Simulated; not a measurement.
# Calculations on B2Ru

Part 1: Relaxation

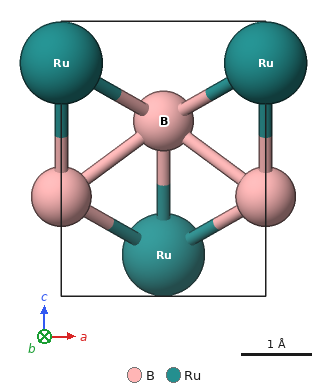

This is the input geometry for a relaxation of a crystal of B₂Ru (set up in Pmmn). Style: ball-and-stick. Shown: the cell of the calculation, along the b axis.

Case: biaxial strain in the a-b plane of +3.0 %; c and atoms relaxed.

These are results of an electronic-structure code, DFT PBEsol, scalar-relativistic, plane waves, PAW, not measurements.

Input
```yaml
crystal:
  lattice:
    - [2.9378414314, 0.0, 0.0]
    - [0.0, 4.7617166546, 0.0]
    - [0.0, 0.0, 3.9506298469]
  atoms:
    - { symbol: B, position: [0.0, 0.8023129616, 0.3623875894] }
    - { symbol: B, position: [0.0, 0.1976870384, 0.3623875894] }
    - { symbol: B, position: [0.5, 0.3023129616, 0.6376124106] }
    - { symbol: B, position: [0.5, 0.6976870384, 0.6376124106] }
    - { symbol: Ru, position: [0.0, 0.0, 0.8484312837] }
    - { symbol: Ru, position: [0.5, 0.5, 0.1515687163] }
basis:
  ecutwfc: 420
kpoints:
  mp_grid: { grid: [12, 8, 10] }
hamiltonian:
  xc: pbesol
scf:
  occupations: { method: gaussian, width: 0.1 }
output:
  forces: true
  stress: true
  eigenvalues: true
relax:
  adjacent_minimum: "off"
  f_tol: 0.008
  max_steps: 40
  cell: { stress_tol: 0.015, fix: [a, b, gamma] }
```

Launched with:
```bash
dft run input.yaml --threads 1 --pin off --max-ram 2560MiB --backend cpu --events-out ev --progress --plain --runs-dir out
```

### What does the optimiser find from here?

The largest moves relative to the cell, 0.009 Å, are those of B1, B2, B3 and B4. B4 goes along +b. Largest moves by element: B 0.009 Å, Ru 0.001 Å. Cell: a unchanged at 2.938 Å, b unchanged at 4.762 Å, c 3.951 → 3.975 Å (+0.6 %). Volume +0.6 %. Near-neighbour distances that change, for instance: B1–B2 1.883 → 1.900 Å, B1–Ru5 2.238 → 2.253 Å, B1–Ru5 (another image) 2.139 → 2.152 Å, B1–Ru6 2.219 → 2.215 Å. The space group stays Pmmn (No. 59). Over 5 accepted moves (7 points after the start) the energy falls by 7.7 meV per cell of the calculation. The largest force component goes from 0.14 to under 0.0001 eV/Å. Pressure: −9.19 GPa at the start and −11.21 GPa at the end. At 2 points the geometry stayed and the basis and grid were re-selected for the new cell (energy shift of 0.4 meV per cell of the calculation at most each time).

History of the run:

```csv
step,"E − E(0), meV/atom","largest force component, eV/Å","pressure, GPa","volume, Å³/atom",note
0,0.00,0.1426,-9.19,9.211,
1,-1.03,0.0819,-11.26,9.268,
2,-1.16,0.0444,-11.37,9.272,
3,-1.22,0.0102,-11.22,9.266,
4,-1.22,0.0043,-11.20,9.267,
5,-1.29,0.0042,-11.20,9.267,"same geometry, new basis"
6,-1.29,0.0000,-11.21,9.267,
7,-1.29,0.0000,-11.21,9.267,"same geometry, new basis"
```

Part 2: Relaxation

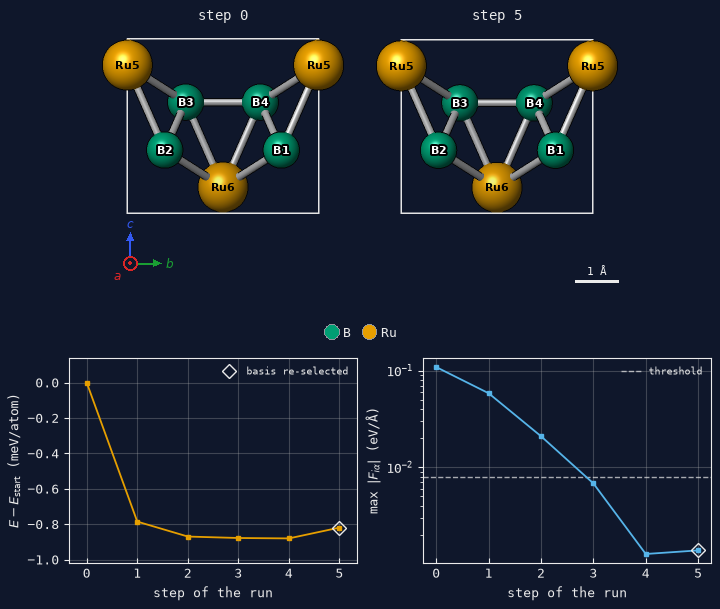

First and last geometry of a relaxation of crystalline B$_{2}$Ru (set up in Pmmn), with the history of the run. Style: ball-and-stick. Shown: the cell of the calculation, along the a axis.

Case: biaxial strain in the a-b plane of -3.0 %; c and atoms relaxed.

Method: DFT PBEsol, scalar-relativistic, plane waves, PAW.

Input file:
```yaml
crystal:
  lattice:
    - [2.7667050374, 0.0, 0.0]
    - [0.0, 4.4843351019, 0.0]
    - [0.0, 0.0, 4.0954594543]
  atoms:
    - { symbol: B, position: [0.0, 0.8047369339, 0.362982623] }
    - { symbol: B, position: [0.0, 0.1952630661, 0.362982623] }
    - { symbol: B, position: [0.5, 0.3047369339, 0.637017377] }
    - { symbol: B, position: [0.5, 0.6952630661, 0.637017377] }
    - { symbol: Ru, position: [0.0, 0.0, 0.8492571187] }
    - { symbol: Ru, position: [0.5, 0.5, 0.1507428813] }
basis:
  ecutwfc: 420
kpoints:
  mp_grid: { grid: [12, 8, 10] }
hamiltonian:
  xc: pbesol
scf:
  occupations: { method: gaussian, width: 0.1 }
output:
  forces: true
  stress: true
  eigenvalues: true
  write_density: true
  write_potential: true
  elf: true
  volumetric_format: npy
relax:
  adjacent_minimum: "off"
  f_tol: 0.008
  max_steps: 40
  cell: { stress_tol: 0.015, fix: [a, b, gamma] }
```

Command:
```bash
dft run input.yaml --threads 1 --pin off --max-ram 2560MiB --backend cpu --events-out ev --progress --plain --runs-dir out
```

What do the curves and the structures tell?

Answer. It converged. After 4 accepted moves (5 points after the start) the energy has fallen by 0.8 meV per atom. Largest force component: 0.11 eV/Å at the start, 0.0014 eV/Å at the end. Pressure: 12.89 GPa at the start and 14.92 GPa at the end. At 1 point the geometry stayed and the basis and grid were re-selected for the new cell (energy shift of 0.1 meV per atom at most each time). The largest moves relative to the cell, 0.004 Å, are those of B1, B2, B3 and B4. B4 goes along [0 −1 −1]. Largest moves by element: B 0.004 Å, Ru 0.003 Å. The drawn cell changes as follows: a unchanged at 2.767 Å, b unchanged at 4.484 Å, c 4.095 → 4.073 Å (−0.6 %); the volume changes by −0.6 %. Near-neighbour distances that change, for instance: B1–Ru5 2.279 → 2.267 Å, B1–Ru5 (another image) 2.176 → 2.164 Å, B1–B2 1.751 → 1.744 Å, Ru5–Ru6 2.910 → 2.904 Å. The space group stays Pmmn (No. 59).

| step | E − E(0), meV/atom | largest force component, eV/Å | pressure, GPa | volume, Å³/atom | note |
| --- | --- | --- | --- | --- | --- |
| 0 | 0.00 | 0.1086 | 12.89 | 8.469 |  |
| 1 | -0.78 | 0.0583 | 14.79 | 8.426 |  |
| 2 | -0.87 | 0.0209 | 14.98 | 8.421 |  |
| 3 | -0.88 | 0.0068 | 14.88 | 8.423 |  |
| 4 | -0.88 | 0.0013 | 14.92 | 8.422 |  |
| 5 | -0.82 | 0.0014 | 14.92 | 8.422 | same geometry, new basis |

Part 3: Series

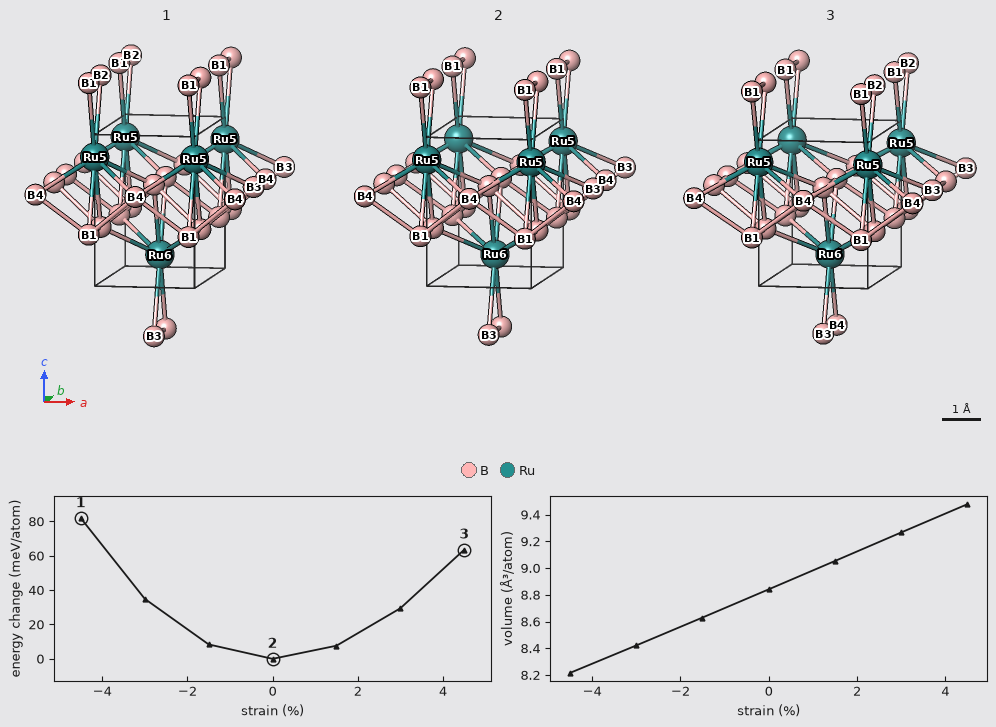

Members of a series of calculations on a crystal of B2Ru (set up in Pmmn), marked on the first curve. Style: ball-and-stick. Shown: the cell of the calculation, slightly off an axis.

Computed with DFT PBEsol, scalar-relativistic, plane waves, PAW. (plane-wave cutoff 420 eV; k-point mesh 12 × 8 × 10; occupations gaussian; smearing width 0.1 eV; no spin polarisation)

Which kind of strain is it, and how does the structure respond?

Biaxial strain in the a–b plane, c and atoms relaxed. 1 (strain −4.5 %): energy change 81.9 meV/atom, volume 8.22 Å³ per atom. 2 (strain 0.0 %): energy change 0.0 meV/atom, volume 8.84 Å³ per atom. 3 (strain 4.5 %): energy change 63.6 meV/atom, volume 9.48 Å³ per atom. The rest compares 1 with 3. The volume changes by +15.4 %, with a 2.724 → 2.981 Å (+9.4 %), b 4.415 → 4.831 Å (+9.4 %), c 4.099 → 3.949 Å (−3.7 %). Near-neighbour distances before and after: B–B 1.713 → 1.952 Å, B–Ru 2.112 → 2.233 Å, B–B 1.827 → 1.902 Å.

Wall-clock times with 6 atoms in the input, where recorded: PBEsol single point, 8.7 s; PBEsol cell relaxation (6 runs), 54 to 92 s each. They ran on one thread of Intel Xeon Platinum 8488C (Sapphire Rapids). Each time covers all that its run computed. The hosts were shared with other jobs. The program was a development build.
